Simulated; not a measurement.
**Run report: Ga19P17, geometry relaxation (part 1 of 3)**

System: Ga19P17 (defect cell, 36 atoms in the cell).
Method: DFT PBE, scalar-relativistic, plane waves, PAW, no spin polarisation.

The structure derives from a Materials Project entry. It belongs to a series of runs on one base structure; here: Ga on a P site (b), charge +0, atoms relaxed at the host's cell. Figures and captions count atoms from 1; the log counts them from 0 in places.

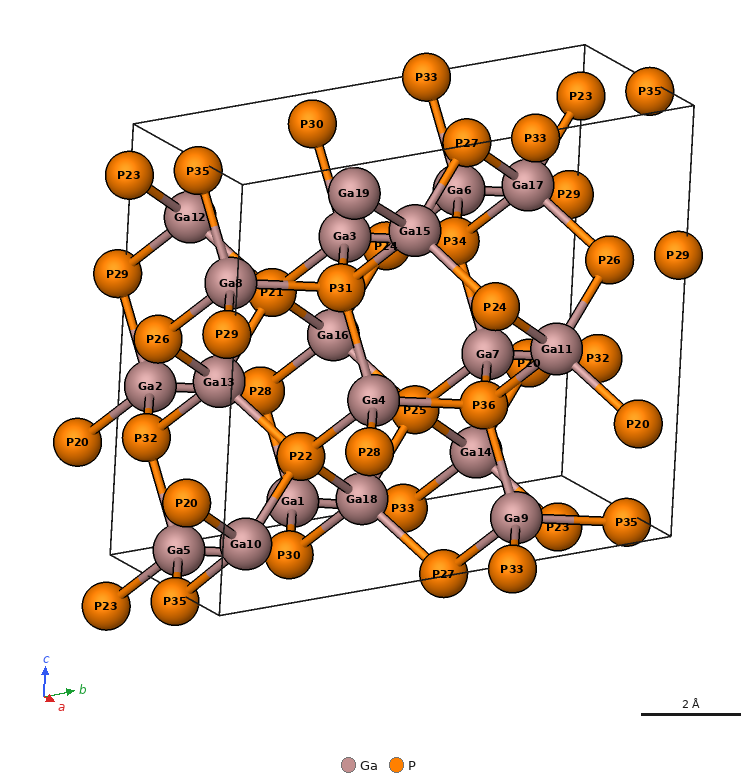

**Figure 1.** The starting structure (ball-and-stick view of the cell of the calculation, seen slightly off an axis; bonded neighbours outside the cell are drawn too; atoms are numbered from 1 in the order of the input). An atom can appear more than once, as a periodic image.

### Key numbers

| quantity | value |
| --- | --- |
| outcome | converged |
| electrons treated | 332 |
| free energy | −84736.5420 eV |
| Fermi energy | 7.224 eV |
| gap on the k-point mesh | none (metallic) |
| final volume | 750.66 Å³ |
| largest force (length of the vector) at the end | 0.002 eV/Å |
| hardware | 4 threads of Arm Neoverse V2, 24 GiB of memory available, shared host |
| wall time | 3.8 min (CPU time 15 min) |
| peak memory | 2.8 GiB |

### The input
```yaml
crystal:
  lattice:
    - [5.8216461941, 3.3611289973, -6.3938253833]
    - [0.0, -6.7222579946, -6.3938253833]
    - [-5.8216461941, 3.3611289973, -6.3938253833]
  atoms:
    - { symbol: Ga, position: [0.0630976364, 0.3858986803, 0.0621366449] }
    - { symbol: Ga, position: [0.0555721091, 0.0555721091, 0.3889054424] }
    - { symbol: Ga, position: [0.3889054424, 0.3889054424, 0.7222387757] }
    - { symbol: Ga, position: [0.7222387757, 0.3889054424, 0.3889054424] }
    - { symbol: Ga, position: [0.3889054424, 0.0555721091, 0.0555721091] }
    - { symbol: Ga, position: [0.0555721091, 0.7222387757, 0.7222387757] }
    - { symbol: Ga, position: [0.3889054424, 0.7222387757, 0.3889054424] }
    - { symbol: Ga, position: [0.7222387757, 0.0555721091, 0.7222387757] }
    - { symbol: Ga, position: [0.7222387757, 0.7222387757, 0.0555721091] }
    - { symbol: Ga, position: [0.778970866, 0.1061282128, 0.1156814752] }
    - { symbol: Ga, position: [0.7777943313, 0.7777943313, 0.444460998] }
    - { symbol: Ga, position: [0.1083971739, 0.1109406915, 0.7786728709] }
    - { symbol: Ga, position: [0.444460998, 0.1111276646, 0.444460998] }
    - { symbol: Ga, position: [0.1111276646, 0.7777943313, 0.1111276646] }
    - { symbol: Ga, position: [0.7625534584, 0.4506959527, 0.7772598297] }
    - { symbol: Ga, position: [0.1111276646, 0.444460998, 0.444460998] }
    - { symbol: Ga, position: [0.444460998, 0.7777943313, 0.7777943313] }
    - { symbol: Ga, position: [0.444460998, 0.444460998, 0.1111276646] }
    - { symbol: Ga, position: [0.9378071676, 0.2665090319, 0.92217546] }
    - { symbol: P, position: [0.9308723354, 0.9308723354, 0.2642056687] }
    - { symbol: P, position: [0.2642056687, 0.2642056687, 0.597539002] }
    - { symbol: P, position: [0.597539002, 0.2642056687, 0.2642056687] }
    - { symbol: P, position: [0.2642056687, 0.9308723354, 0.9308723354] }
    - { symbol: P, position: [0.9308723354, 0.597539002, 0.597539002] }
    - { symbol: P, position: [0.2642056687, 0.597539002, 0.2642056687] }
    - { symbol: P, position: [0.597539002, 0.9308723354, 0.597539002] }
    - { symbol: P, position: [0.597539002, 0.597539002, 0.9308723354] }
    - { symbol: P, position: [0.9864278909, 0.3197612243, 0.3197612243] }
    - { symbol: P, position: [0.9864278909, 0.9864278909, 0.6530945576] }
    - { symbol: P, position: [0.3197612243, 0.3197612243, 0.9864278909] }
    - { symbol: P, position: [0.6530945576, 0.3197612243, 0.6530945576] }
    - { symbol: P, position: [0.3197612243, 0.9864278909, 0.3197612243] }
    - { symbol: P, position: [0.9864278909, 0.6530945576, 0.9864278909] }
    - { symbol: P, position: [0.3197612243, 0.6530945576, 0.6530945576] }
    - { symbol: P, position: [0.6530945576, 0.9864278909, 0.9864278909] }
    - { symbol: P, position: [0.6530945576, 0.6530945576, 0.3197612243] }
  host:
    lattice:
      - [3.8810974627, 0.0, 0.0]
      - [-1.9405487314, 3.3611289973, 0.0]
      - [0.0, 0.0, 6.3938253833]
    atoms:
      - { symbol: Ga, position: [0.6666666667, 0.3333333333, 0.4999503395] }
      - { symbol: Ga, position: [0.3333333333, 0.6666666667, -4.96605e-05] }
      - { symbol: P, position: [0.6666666667, 0.3333333333, 0.8740496605] }
      - { symbol: P, position: [0.3333333333, 0.6666666667, 0.3740496605] }
basis:
  ecutwfc: 420
  xc_grid: 2
kpoints:
  mp_grid: { grid: [2, 2, 2], shift: [0.5, 0.5, 0.5] }
hamiltonian:
  xc: pbe
scf:
  occupations: { method: gaussian, width: 0.01 }
output:
  forces: true
  stress: false
  eigenvalues: true
  charged_corrections:
    defect_position: [0.93087234, 0.26420567, 0.93087234]
    epsilon: [[12.1747, 0.0, 0.0], [0.0, 12.1747, 0.0], [0.0, 0.0, 12.9626]]
  write_density: true
  write_potential: true
  elf: true
  volumetric_format: npy
relax:
  adjacent_minimum: "off"
  f_tol: 0.025
  max_steps: 45
```

Launch command:
```bash
dft run input.yaml --threads 4 --pin off --max-ram 10240MiB --backend cpu --events-out ev --progress --plain --runs-dir out
```

### Output
```
Engine: dft, aarch64-unknown-linux-gnu
Pseudopotentials: kind: paw
Pseudopotential: Ga, paw, valence charge 13, recommended cutoff 420 eV (normal), Ga.paw
Pseudopotential: P, paw, valence charge 5, recommended cutoff 420 eV (normal), P.paw
Functional definition: PBE
  parameter kappa = 0.804
  parameter beta = 0.06672455060314922
  exchange = pbe_x(kappa = kappa, mu = beta*pi^2/3)
  correlation = pbe_c(beta = beta)
Crystal: 36 atoms, lattice volume = 750.660 Å³
Basis set: ecut = 420 eV, 14733 PW (Γ), exchange–correlation on 128×128×128 points (8 copies of the dense FFT grid, shifted against one another)
Bands: 202, of which v1, the nominal top of the filled ones, is band 166 counted from 1 (165 counted from 0)
Symmetry: 1 space group operations
Space group: P1 (ITA 1), of the structure as read, at distance tolerance 9.1e-5 Å
k-points: 4 of 8 (time reversal used)
Non-local potential: Ga, projectors of the file, l = 0: 2, l = 1: 2, l = 2: 3, l = 3: 1
Non-local potential: P, projectors of the file, l = 0: 2, l = 1: 2, l = 2: 2
PAW form: soft (Blöchl's): semilocal exchange-correlation on the pseudo side does not see the compensation charge
PAW one-centre angular grid: Ga, 590 points (default); XC on 64 Gauss nodes
PAW one-centre angular grid: P, 110 points (default); XC on 64 Gauss nodes
Initial density: superposition of atomic densities (neutral atoms: chi_scale 0, normalization atom), corrected by the library's trained network
Initial wavefunctions: pseudopotential atomic-orbital guess
Functional: x = pbe(κ = 0.804, μ = 0.2195149727645171), c = pbe(β = 0.06672455060314922)
SCF iter   1: F=—  HF=-84736.370032 eV  |F-HF|=—  |Δ(HF+E_count)|=         —  Δρ=3.66e-3  dr2=3.36e-1  ethr=1.77e-3  ⟨swp⟩=7.8  Hψ=3453  notcnv=0  defer=5
preconditioner: auto → Resta (q_TF=auto, 2.381 Å⁻¹)  ε∞=4.2  [insulator: Δε(μ)=0.048 eV  Ē_g=13.832 eV  σ=0.010 eV  W_gap=1.00  n_scr=196 (ndim 8)  ℏωp=24.7 eV  f_vac=0.027  D(μ)=0.18/eV (n_scr^D=0)  ε∞_Penn≈4.2]
SCF iter   2: F=—  HF=-84736.275829 eV  |F-HF|=—  |Δ(HF+E_count)|=   9.42e-2  Δρ=2.11e-3  dr2=8.29e-2  ethr=1.01e-4  ⟨swp⟩=3.0  Hψ=1140  notcnv=0  defer=112
preconditioner: auto → LDOS  [metal: Δε(μ)=0.005 eV  Ē_g=13.824 eV  σ=0.010 eV  W_gap=0.28  n_scr=196 (ndim 8)  ℏωp=24.7 eV  f_vac=0.026  D(μ)=52.98/eV (n_scr^D=600)  β→1.0]
SCF iter   3: F=—  HF=-84736.270904 eV  |F-HF|=—  |Δ(HF+E_count)|=   4.93e-3  Δρ=1.31e-3  dr2=3.65e-2  ethr=2.50e-5  ⟨swp⟩=3.5  Hψ=1789  notcnv=0  defer=112
SCF iter   4: F=—  HF=-84736.264856 eV  |F-HF|=—  |Δ(HF+E_count)|=   6.05e-3  Δρ=1.02e-3  dr2=2.40e-2  ethr=1.10e-5  ⟨swp⟩=3.0  Hψ=1364  notcnv=0  defer=112
SCF iter   5: F=—  HF=-84736.264135 eV  |F-HF|=—  |Δ(HF+E_count)|=   7.21e-4  Δρ=7.22e-4  dr2=1.42e-2  ethr=7.23e-6  ⟨swp⟩=2.0  Hψ=1084  notcnv=0  defer=112
SCF iter   6: F=—  HF=-84736.263591 eV  |F-HF|=—  |Δ(HF+E_count)|=   5.44e-4  Δρ=4.50e-4  dr2=5.02e-3  ethr=4.29e-6  ⟨swp⟩=1.8  Hψ=812  notcnv=0  defer=112
SCF iter   7: F=—  HF=-84736.263243 eV  |F-HF|=—  |Δ(HF+E_count)|=   3.48e-4  Δρ=3.35e-4  dr2=2.87e-3  ethr=1.51e-6  ⟨swp⟩=2.0  Hψ=712  notcnv=0  defer=112
SCF iter   8: F=—  HF=-84736.263096 eV  |F-HF|=—  |Δ(HF+E_count)|=   1.47e-4  Δρ=2.31e-4  dr2=1.31e-3  ethr=8.65e-7  ⟨swp⟩=2.0  Hψ=700  notcnv=0  defer=112
SCF iter   9: F=—  HF=-84736.263002 eV  |F-HF|=—  |Δ(HF+E_count)|=   9.41e-5  Δρ=1.70e-4  dr2=7.35e-4  ethr=3.96e-7  ⟨swp⟩=2.2  Hψ=975  notcnv=0  defer=112
SCF iter  10: F=—  HF=-84736.262918 eV  |F-HF|=—  |Δ(HF+E_count)|=   8.42e-5  Δρ=1.21e-4  dr2=3.19e-4  ethr=2.21e-7  ⟨swp⟩=2.0  Hψ=1292  notcnv=0  defer=112
SCF iter  11: F=—  HF=-84736.262895 eV  |F-HF|=—  |Δ(HF+E_count)|=   2.30e-5  Δρ=8.17e-5  dr2=1.54e-4  ethr=9.61e-8  ⟨swp⟩=2.0  Hψ=1325  notcnv=0  defer=112
SCF iter  12: F=—  HF=-84736.262883 eV  |F-HF|=—  |Δ(HF+E_count)|=   1.17e-5  Δρ=5.70e-5  dr2=7.32e-5  ethr=4.63e-8  ⟨swp⟩=2.0  Hψ=1241  notcnv=0  defer=112
SCF iter  13: F=—  HF=-84736.262880 eV  |F-HF|=—  |Δ(HF+E_count)|=   3.72e-6  Δρ=3.53e-5  dr2=2.92e-5  ethr=2.20e-8  ⟨swp⟩=3.0  Hψ=1374  notcnv=0  defer=112
SCF iter  14: F=-84736.262867 eV  HF=-84736.262876 eV  |F-HF|=9.42e-6  |Δ(HF+E_count)|=   3.34e-6  Δρ=2.27e-5  dr2=1.21e-5  ethr=4.71e-9  ⟨swp⟩=19.8  Hψ=8268  notcnv=0
SCF 1 converged in 14 iterations: F = -84736.262867 eV  dr2 = 1.21e-5
  greatest PAW one-centre occupation: 0.994 electrons in one spin orbital (limit 2), on the Ga atom at site 9 (counted from 0), in its partial waves of l = 2
relax step   1: F+E_penalty+E_count = -84736.26286680 eV  Δ(F+E_penalty+E_count) = +0.000e0 eV  max|allowed force component| = 1.057e0 eV/Å  Δτ_max = 0.0000 Å  (14 SCF iters, dr2 threshold 1.56e-5 eV, accepted)
Initial density: handed on by an earlier stage of this run
Initial wavefunctions: those handed on with the density
iter 1 solved again at ethr=1.55e-5 eV; its pass at ethr=3.10e-3 eV (dr2=5.15e-2 eV) is discarded
SCF iter   1: F=—  HF=-84736.493652 eV  |F-HF|=—  |Δ(HF+E_count)|=         —  Δρ=3.15e-3  dr2=5.23e-2  ethr=1.55e-5  ⟨swp⟩=3.0  Hψ=2283  notcnv=0  defer=118
preconditioner: auto → LDOS  [insulator: Δε(μ)=0.023 eV  Ē_g=13.851 eV  σ=0.010 eV  W_gap=0.89  n_scr=196 (ndim 8)  ℏωp=24.7 eV  f_vac=0.023  D(μ)=15.77/eV (n_scr^D=92)  ε∞_Penn≈4.2  β→1.0]
SCF iter   2: F=—  HF=-84736.490924 eV  |F-HF|=—  |Δ(HF+E_count)|=   2.73e-3  Δρ=1.06e-3  dr2=2.00e-2  ethr=1.55e-5  ⟨swp⟩=3.0  Hψ=1096  notcnv=0  defer=118
SCF iter   3: F=—  HF=-84736.488678 eV  |F-HF|=—  |Δ(HF+E_count)|=   2.25e-3  Δρ=6.31e-4  dr2=7.96e-3  ethr=6.03e-6  ⟨swp⟩=3.0  Hψ=1123  notcnv=0  defer=118
SCF iter   4: F=—  HF=-84736.488059 eV  |F-HF|=—  |Δ(HF+E_count)|=   6.19e-4  Δρ=4.62e-4  dr2=5.68e-3  ethr=2.40e-6  ⟨swp⟩=2.0  Hψ=1117  notcnv=0  defer=118
SCF iter   5: F=—  HF=-84736.487717 eV  |F-HF|=—  |Δ(HF+E_count)|=   3.42e-4  Δρ=4.02e-4  dr2=3.94e-3  ethr=1.71e-6  ⟨swp⟩=2.0  Hψ=1003  notcnv=0  defer=118
SCF iter   6: F=—  HF=-84736.487246 eV  |F-HF|=—  |Δ(HF+E_count)|=   4.71e-4  Δρ=2.42e-4  dr2=1.62e-3  ethr=1.19e-6  ⟨swp⟩=2.0  Hψ=1044  notcnv=0  defer=118
SCF iter   7: F=—  HF=-84736.486988 eV  |F-HF|=—  |Δ(HF+E_count)|=   2.58e-4  Δρ=1.38e-4  dr2=4.26e-4  ethr=4.89e-7  ⟨swp⟩=2.0  Hψ=1082  notcnv=0  defer=118
SCF iter   8: F=—  HF=-84736.486951 eV  |F-HF|=—  |Δ(HF+E_count)|=   3.72e-5  Δρ=9.09e-5  dr2=2.06e-4  ethr=1.28e-7  ⟨swp⟩=2.0  Hψ=1051  notcnv=0  defer=118
SCF iter   9: F=—  HF=-84736.486925 eV  |F-HF|=—  |Δ(HF+E_count)|=   2.60e-5  Δρ=6.03e-5  dr2=7.69e-5  ethr=6.20e-8  ⟨swp⟩=2.0  Hψ=1051  notcnv=0  defer=118
SCF iter  10: F=-84736.486889 eV  HF=-84736.486917 eV  |F-HF|=2.79e-5  |Δ(HF+E_count)|=   7.82e-6  Δρ=4.00e-5  dr2=3.37e-5  ethr=2.10e-8  ⟨swp⟩=21.5  Hψ=8629  notcnv=0
SCF 2 converged in 10 iterations: F = -84736.486889 eV  dr2 = 3.37e-5
[... from here on the iterations of each SCF are left out, up to the last one ...]
relax step   2: F+E_penalty+E_count = -84736.48688901 eV  Δ(F+E_penalty+E_count) = -2.240e-1 eV  max|allowed force component| = 3.889e-1 eV/Å  Δτ_max = 0.0669 Å  (10 SCF iters, dr2 threshold 6.99e-5 eV, accepted)
preconditioner: auto → Resta (q_TF=auto, 2.381 Å⁻¹)  ε∞=4.2  [insulator: Δε(μ)=0.042 eV  Ē_g=13.844 eV  σ=0.010 eV  W_gap=1.00  n_scr=196 (ndim 8)  ℏωp=24.7 eV  f_vac=0.023  D(μ)=0.81/eV (n_scr^D=0)  ε∞_Penn≈4.2]
preconditioner: auto → LDOS  [insulator: Δε(μ)=0.029 eV  Ē_g=13.844 eV  σ=0.010 eV  W_gap=0.96  n_scr=196 (ndim 8)  ℏωp=24.7 eV  f_vac=0.023  D(μ)=7.32/eV (n_scr^D=26)  ε∞_Penn≈4.2  β→1.0]
SCF 3 converged in 7 iterations: F = -84736.537411 eV  dr2 = 2.10e-6
relax step   3: F+E_penalty+E_count = -84736.53741087 eV  Δ(F+E_penalty+E_count) = -5.052e-2 eV  max|allowed force component| = 1.492e-1 eV/Å  Δτ_max = 0.0661 Å  (7 SCF iters, dr2 threshold 9.45e-6 eV, accepted)
preconditioner: auto → LDOS  [metal: Δε(μ)=0.007 eV  Ē_g=13.842 eV  σ=0.010 eV  W_gap=0.36  n_scr=196 (ndim 8)  ℏωp=24.7 eV  f_vac=0.023  D(μ)=50.44/eV (n_scr^D=540)  β→1.0]
SCF 4 converged in 10 iterations: F = -84736.534477 eV  dr2 = 2.98e-6
relax step   4: F+E_penalty+E_count = -84736.53447712 eV  Δ(F+E_penalty+E_count) = +2.934e-3 eV  max|allowed force component| = 1.116e-1 eV/Å  Δτ_max = 0.0502 Å  (10 SCF iters, dr2 threshold 3.01e-6 eV, rejected (line search))
preconditioner: auto → Resta (q_TF=auto, 2.381 Å⁻¹)  ε∞=4.2  [insulator: Δε(μ)=0.042 eV  Ē_g=13.839 eV  σ=0.010 eV  W_gap=1.00  n_scr=196 (ndim 8)  ℏωp=24.7 eV  f_vac=0.023  D(μ)=0.63/eV (n_scr^D=0)  ε∞_Penn≈4.2]
SCF 5 converged in 7 iterations: F = -84736.541800 eV  dr2 = 4.05e-8
relax step   5: F+E_penalty+E_count = -84736.54179998 eV  Δ(F+E_penalty+E_count) = -4.389e-3 eV  max|allowed force component| = 1.846e-2 eV/Å  Δτ_max = 0.0182 Å  (7 SCF iters, accepted)
preconditioner: auto → Resta (q_TF=auto, 2.381 Å⁻¹)  ε∞=4.2  [insulator: Δε(μ)=0.044 eV  Ē_g=13.836 eV  σ=0.010 eV  W_gap=1.00  n_scr=196 (ndim 8)  ℏωp=24.7 eV  f_vac=0.023  D(μ)=0.47/eV (n_scr^D=0)  ε∞_Penn≈4.2]
SCF 6 converged in 5 iterations: F = -84736.541987 eV  dr2 = 3.63e-8
relax step   6: F+E_penalty+E_count = -84736.54198655 eV  Δ(F+E_penalty+E_count) = -1.866e-4 eV  max|allowed force component| = 6.230e-3 eV/Å  Δτ_max = 0.0046 Å  (5 SCF iters, accepted)
SCF iter   1: F=—  HF=-84736.541580 eV  |F-HF|=—  |Δ(HF+E_count)|=         —  Δρ=6.60e-5  dr2=1.46e-5  ethr=4.68e-8  ⟨swp⟩=4.0  Hψ=2026  notcnv=0  defer=118
preconditioner: auto → Resta (q_TF=auto, 2.381 Å⁻¹)  ε∞=4.2  [insulator: Δε(μ)=0.046 eV  Ē_g=13.836 eV  σ=0.010 eV  W_gap=1.00  n_scr=196 (ndim 8)  ℏωp=24.7 eV  f_vac=0.023  D(μ)=0.40/eV (n_scr^D=0)  ε∞_Penn≈4.2]
SCF iter   2: F=—  HF=-84736.542021 eV  |F-HF|=—  |Δ(HF+E_count)|=   4.41e-4  Δρ=3.45e-5  dr2=3.85e-6  ethr=4.39e-9  ⟨swp⟩=1.8  Hψ=935  notcnv=0  defer=118
SCF iter   3: F=—  HF=-84736.542021 eV  |F-HF|=—  |Δ(HF+E_count)|=   2.15e-8  Δρ=4.55e-6  dr2=1.92e-7  ethr=1.16e-9  ⟨swp⟩=2.0  Hψ=1132  notcnv=0  defer=118
SCF iter   4: F=-84736.542021 eV  HF=-84736.542021 eV  |F-HF|=3.67e-8  |Δ(HF+E_count)|=   2.67e-8  Δρ=1.87e-6  dr2=2.49e-8  ethr=3.01e-11  ⟨swp⟩=13.8  Hψ=6125  notcnv=0
SCF 7 converged in 4 iterations: F = -84736.542021 eV  dr2 = 2.49e-8
relax step   7: F+E_penalty+E_count = -84736.54202140 eV  Δ(F+E_penalty+E_count) = -3.485e-5 eV  max|allowed force component| = 1.704e-3 eV/Å  Δτ_max = 0.0014 Å  (4 SCF iters, accepted)
```

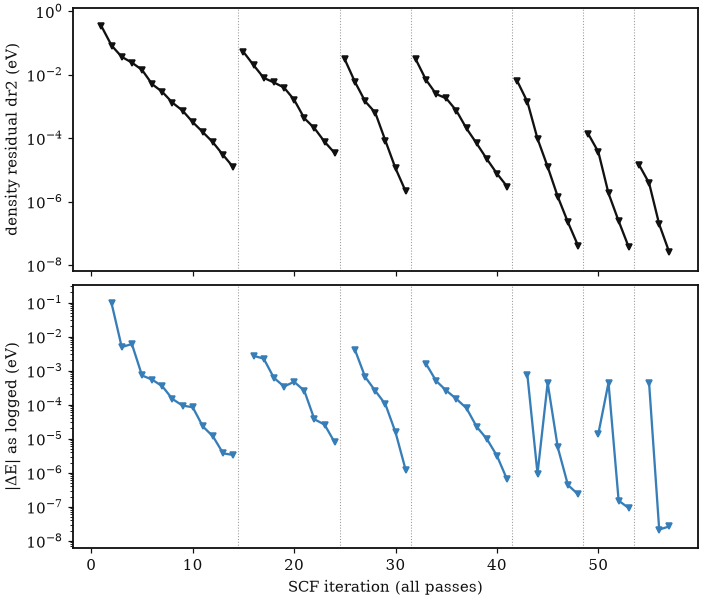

**Figure 2.** Convergence of the self-consistent field: density residual dr2 and size of the energy change against the SCF iteration. The dotted lines part the SCF passes of the relaxation: geometry steps, rejected trials and re-solves on a re-selected basis. The 7 passes take 4 to 14 iterations each, 57 in all.
